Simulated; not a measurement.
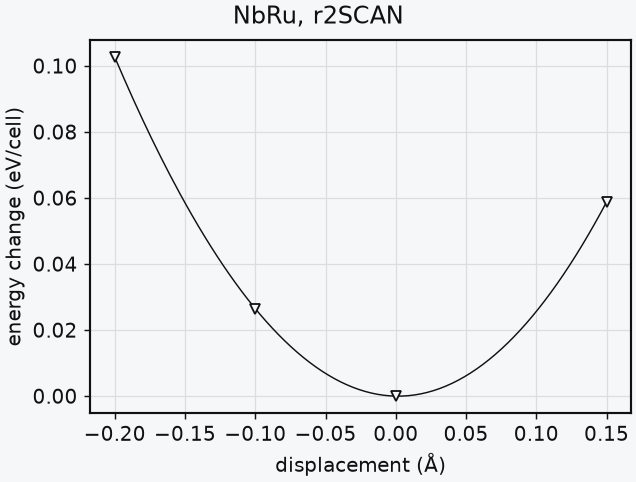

The picture above shows the energy change against displacement for NbRu, space group P4/mmm (No. 123).

Starting cell:
```
CELL_PARAMETERS angstrom
3.00000 0.00000 0.00000
0.00000 3.00000 0.00000
0.00000 0.00000 3.38000
ATOMIC_POSITIONS crystal
Nb 0.00000 0.00000 0.00000
Ru 0.50000 0.50000 0.50000
```

Calculation: all atoms of one element of a crystal moved along a line, all else fixed, by plane-wave density functional theory with PAW datasets, free energies less that of the undisturbed cell, pressure positive in compression; scalar-relativistic. Level: r2SCAN, no spin polarisation.

| setting | value |
| --- | --- |
| wave cutoff | 500 eV |
| k mesh | 16×16×14 |
| occupations | Gaussian |
| smearing width | 0.15 eV |
| k shift | (0, 0, 0) (mesh steps) |
| start | as given |
| moved element | Nb |
| direction | (1, 0, 0) (Cartesian unit vector) |

From this curve and the settings, what does the calculation give for the force along the direction (sum over moved atoms) and pressure at the same points?

The force along the direction (sum over moved atoms) falls from 0.99 eV/Å at displacement −0.20 Å to −0.76 eV/Å at 0.15 Å, and changes sign near 0.00 Å. The pressure goes from 12.589 GPa at displacement −0.20 Å to 11.430 GPa at 0.15 Å, not monotonically, with a low of 9.846 GPa at 0.00 Å.

```csv
displacement (Å),force along the direction (sum over moved atoms) (eV/Å),pressure (GPa)
-0.20,0.99,12.589
-0.10,0.52,10.564
0.00,0.00,9.846
0.15,-0.76,11.430
```

Note: reference crystal is not relaxed.

Run times: 4 of the runs behind this (r2SCAN single point; inputs of 2 atoms) took 23 to 67 s of wall time each, on one thread of Arm Neoverse V2. Launch command: `dft run input.yaml --threads 1 --pin off --max-ram 2560MiB --backend cpu --events-out ev --progress --plain --runs-dir out`. The hosts were shared, so the times are rough. The program was a development build.
